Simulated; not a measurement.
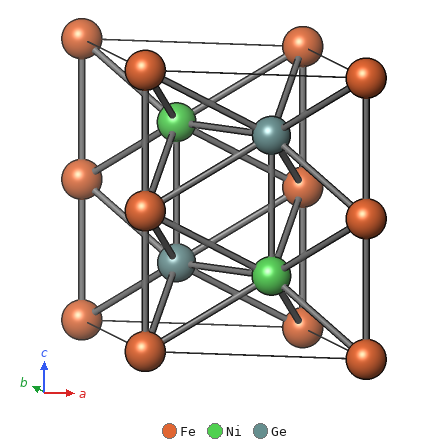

System: FeNiGe, space group P6_3/mmc (No. 194). The picture shows the cell.

The given structure:
```yaml
crystal:
  lattice:
    - [4.06887, 0.00000, 0.00000]
    - [-2.03443, 3.52374, 0.00000]
    - [0.00000, 0.00000, 5.08328]
  atoms:
    - { symbol: Fe, position: [0.00000, 0.00000, 0.50000] }
    - { symbol: Fe, position: [0.00000, 0.00000, 0.00000] }
    - { symbol: Ni, position: [0.66667, 0.33333, 0.25000] }
    - { symbol: Ni, position: [0.33333, 0.66667, 0.75000] }
    - { symbol: Ge, position: [0.66667, 0.33333, 0.75000] }
    - { symbol: Ge, position: [0.33333, 0.66667, 0.25000] }
```

Method: several magnetic starts of one crystal ranked at fixed atoms, signs over the magnetic atoms (u up, d down); plane-wave DFT of a periodic cell. Level: r2SCAN.

```
                setting        value
            cell charge          0 e
exact exchange fraction            0
  dispersion correction         none
             potentials  PAW default
            wave cutoff       500 eV
                 k mesh      12x12x8
        occupation rule     Gaussian
       occupation width       0.1 eV
```

What does the calculation give for the energy above the lowest of each magnetic start? The cases: non-magnetic; ferromagnetic.

Among these starts the lowest is ferromagnetic; non-magnetic is 295 meV/atom higher. The largest site moment, in μB, is 0.000 for non-magnetic and 2.827 for ferromagnetic. The final order is non-magnetic for non-magnetic and ferromagnetic for ferromagnetic.

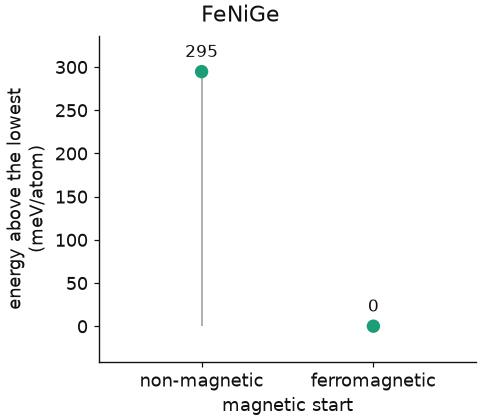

Keep in mind: not tested for a lower state; the state may not be the lowest.

Of two timed runs behind this (r2SCAN single point; inputs of 6 atoms), the shorter took 72 s of wall time and the longer 4 min, on 2 threads (processor not recorded). Launch command: `dft run input.yaml --threads 2 --pin off --max-ram 4096MiB --backend cpu --events-out ev --progress --plain --runs-dir out`. The program was a development build.
